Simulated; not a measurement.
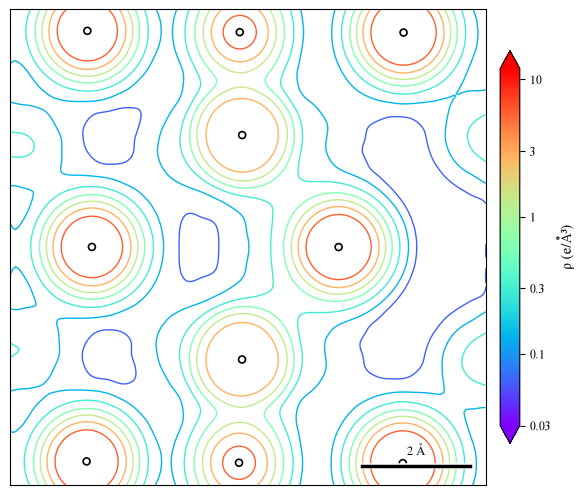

A point defect in TaAgO3, in a 40-site supercell (relaxed): valence pseudo-density, on a plane through the defect site (centre) and two of its neighbours; periodic copies of the defect may show near the edges. Circles mark nuclei.

Host space group Pm-3m; k mesh 2×2×2, Gaussian smearing of 0.05 eV; spin-polarised. The whole host distorts in the relaxation (its database cell isn't a minimum at this level), so more than the defect changes. The host cell comes from a database of computed structures, not from a measurement. Periodic copies of the defect are only 8.0 Å apart, so its states may overlap. The defect started at one place with small seeded moments; other sites and spin states weren't tried.

These are results of an electronic-structure code, DFT PBE, scalar-relativistic, plane waves, PAW, not measurements.

Which defect is it: an oxygen vacancy, interstitial Li or a silver vacancy?

Answer. An oxygen vacancy: the site holds no atom, and the density that its bonds or shells gave is missing. Counted by group (filled d shells left out), the cell holds 6 valence electrons fewer than the perfect one, and no moment.

Timing: 3 timed runs behind this (inputs of 39 to 40 atoms) took 8.1 s to 12 min of wall time each, on 4 threads of Arm Neoverse V1. Launch command: `dft run input.yaml --threads 4 --pin off --max-ram 10240MiB --backend cpu --events-out ev --progress --plain --runs-dir out`. The machines were shared, so the times are rough. The program was a development build.
